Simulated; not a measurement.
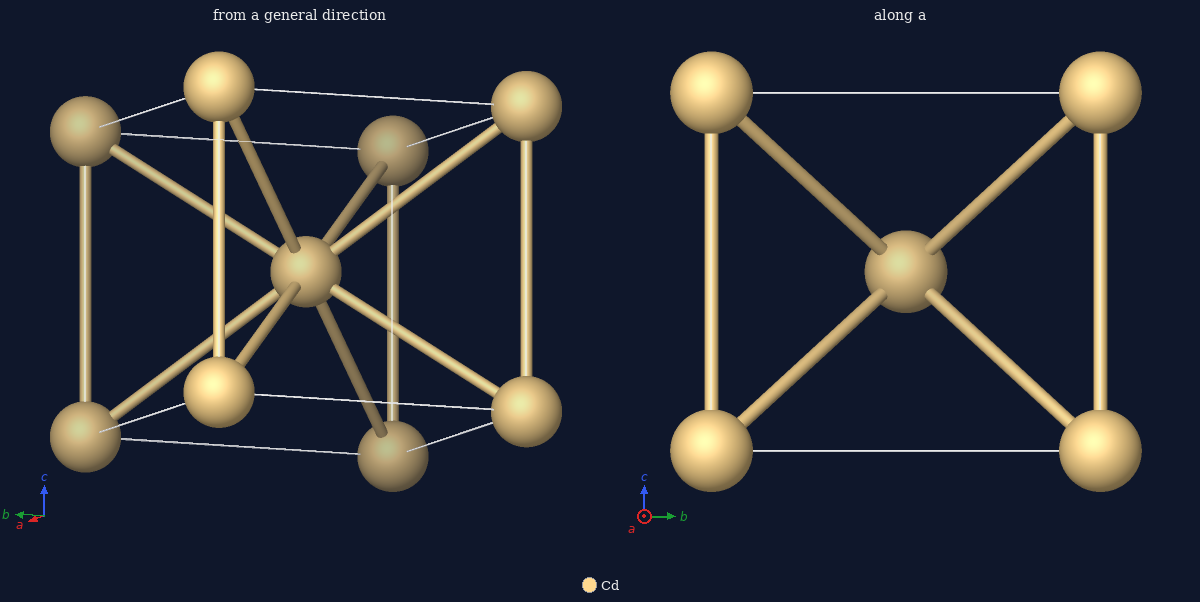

Structure drawing (ball-and-stick), viewed from a general direction and along the a axis. The lines enclose the conventional unit cell; boundary atoms appear with their images.

Lattice: a = 3.669 Å, b = 3.669 Å, c = 3.376 Å, α = 90.00°, β = 90.00°, γ = 90.00°.

How many atoms make up the cell?

Answer. 2 (cadmium), counting shared atoms by their share.

Determine the space group.

Answer. I4/mmm (No. 139), with Cd on 2a.

What kind of network do the bonds form?

Answer. The bonds build a three-dimensional framework.

The structure comes from a structure listed in the Materials Project. The cell was then strained or its atoms displaced on purpose. The program was used for an electronic-structure calculation on it.

The r2SCAN single point behind this took 11 s (wall time) on one thread (processor not recorded). The program was a development build.
